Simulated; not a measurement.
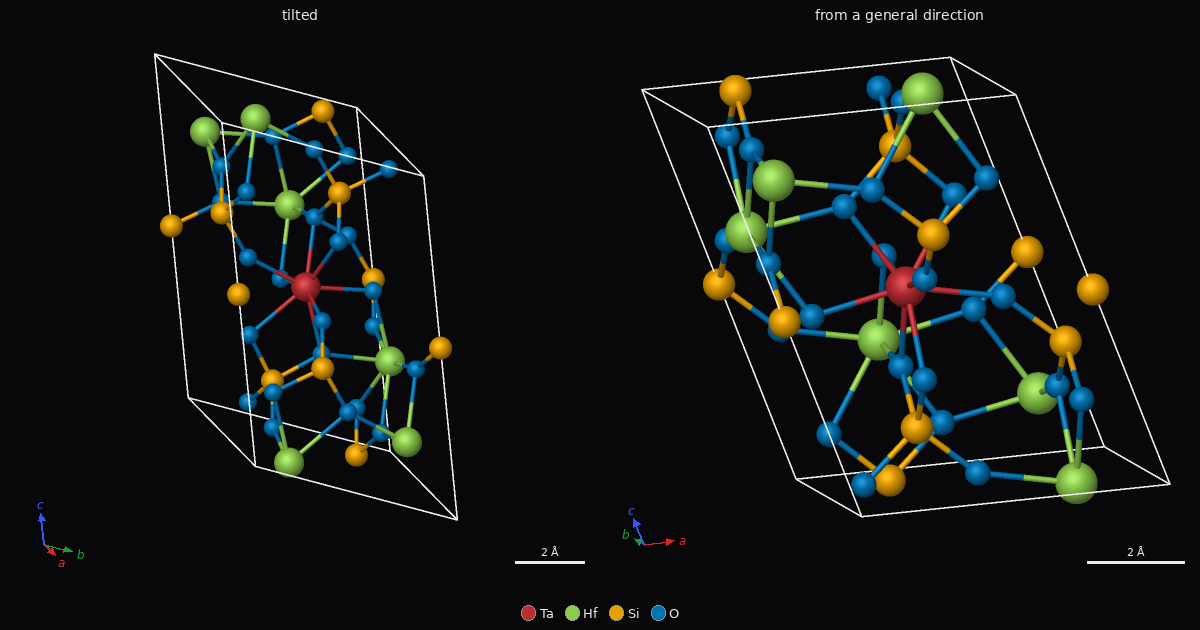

Drawn in the ball-and-stick manner and seen slightly off an axis and from a general direction. One supercell is framed, with atoms on its boundary repeated. The host is HfSiO4, in a cell of 36 sites, and the cell carries a charge of +1.

> How does this supercell depart from the perfect host?

Tantalum on a hafnium site (a substitutional impurity). It is bonded to eight O at about 2.1 to 2.2 Å. Not all metal-metal contacts are counted.

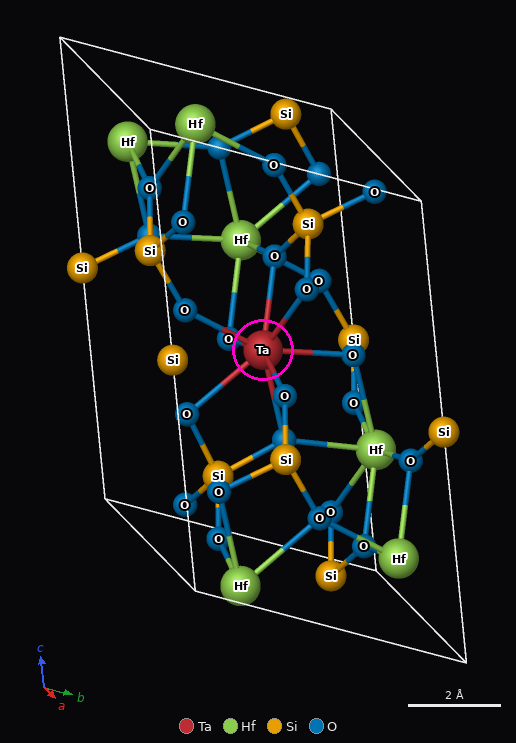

The same cell with a ring at the defect's site.

The atoms were relaxed in the host's cell with DFT PBEsol, scalar-relativistic, plane waves, PAW.

Cost: the PBEsol relaxation behind this (36 atoms in its input) took 13 s (wall time) on 8 threads of AMD EPYC 9B14 (Zen 4), with a peak memory of 1.7 GiB. The machine was shared, so the time is rough. The program was a development build.
